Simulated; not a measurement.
Here is a crystal structure:

```cif
data_structure
_symmetry_space_group_name_H-M 'P 1'
_symmetry_Int_Tables_number 1
_cell_length_a 3.0346
_cell_length_b 3.0346
_cell_length_c 17.5063
_cell_angle_alpha 90.000
_cell_angle_beta 90.000
_cell_angle_gamma 120.000
_cell_volume 139.61
loop_
_atom_site_label
_atom_site_type_symbol
_atom_site_fract_x
_atom_site_fract_y
_atom_site_fract_z
_atom_site_occupancy
Al1 Al 0.66667 0.33333 0.14037 1
Al2 Al 0.00000 0.00000 0.30677 1
O1 O 0.66667 0.33333 0.30516 1
O2 O 0.33333 0.66667 0.08454 1
O3 O 0.00000 0.00000 0.19349 1
Al3 Al 0.33333 0.66667 0.47370 1
Al4 Al 0.66667 0.33333 0.64011 1
O4 O 0.33333 0.66667 0.63850 1
O5 O 0.00000 0.00000 0.41787 1
O6 O 0.66667 0.33333 0.52682 1
Al5 Al 0.00000 0.00000 0.80703 1
Al6 Al 0.33333 0.66667 0.97344 1
O7 O 0.00000 0.00000 0.97183 1
O8 O 0.66667 0.33333 0.75121 1
O9 O 0.33333 0.66667 0.86015 1
```

> Work out the structure from the coordinates.

The stoichiometry is Al2O3. Its lattice is rhombohedral (trigonal R), its space group R3m (No. 160). One cell contains 6 Al, 9 O, 15 atoms in all. Al takes two kinds of site: 3a with six O in a distorted octahedral arrangement at 1.98 to 2.01 Å; 3a with five O in a distorted trigonal bipyramidal arrangement at 1.75 to 1.98 Å. O takes three kinds of site: 3a with three Al in a trigonal planar arrangement at 1.75 Å; 3a with four Al in a distorted tetrahedral arrangement at 1.94 to 2.01 Å; 3a with four Al in a distorted tetrahedral arrangement at 1.98 Å. The bonds build a three-dimensional framework.

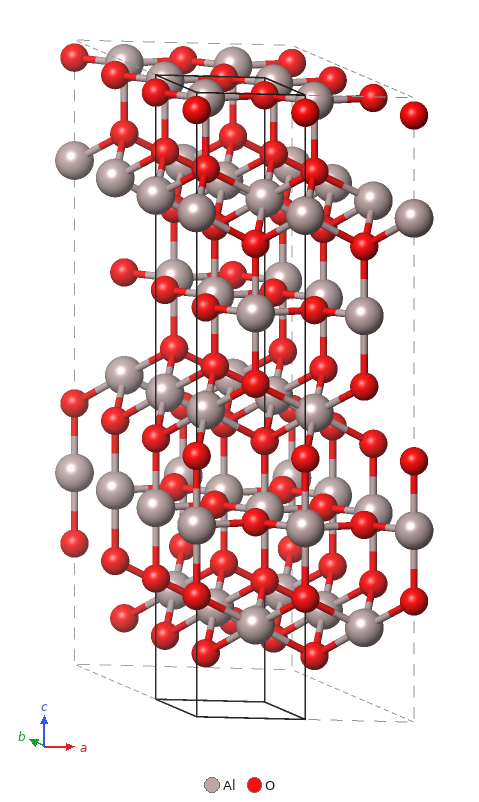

Ball-and-stick representation of a periodic structure, projected slightly off an axis. The picture spans 2×3×1 cells, one conventional unit cell being drawn with solid lines. Colours: aluminium light grey, oxygen red.

The cell started as a structure listed in the Materials Project. The geometry is the end of a relaxation with the program, DFT PBE, scalar-relativistic, plane waves, PAW.

The PBE cell relaxation behind this (5 atoms in its input) needed 67 s of wall time on one thread of Intel Xeon at 2.5 GHz (Skylake/Cascade Lake), with a peak memory of 0.47 GiB. The command was `dft run input.yaml --threads 1 --pin off --max-ram 2560MiB --backend cpu --events-out ev --progress --plain --runs-dir out`. The host was shared, so the time is rough. The program was a development build.
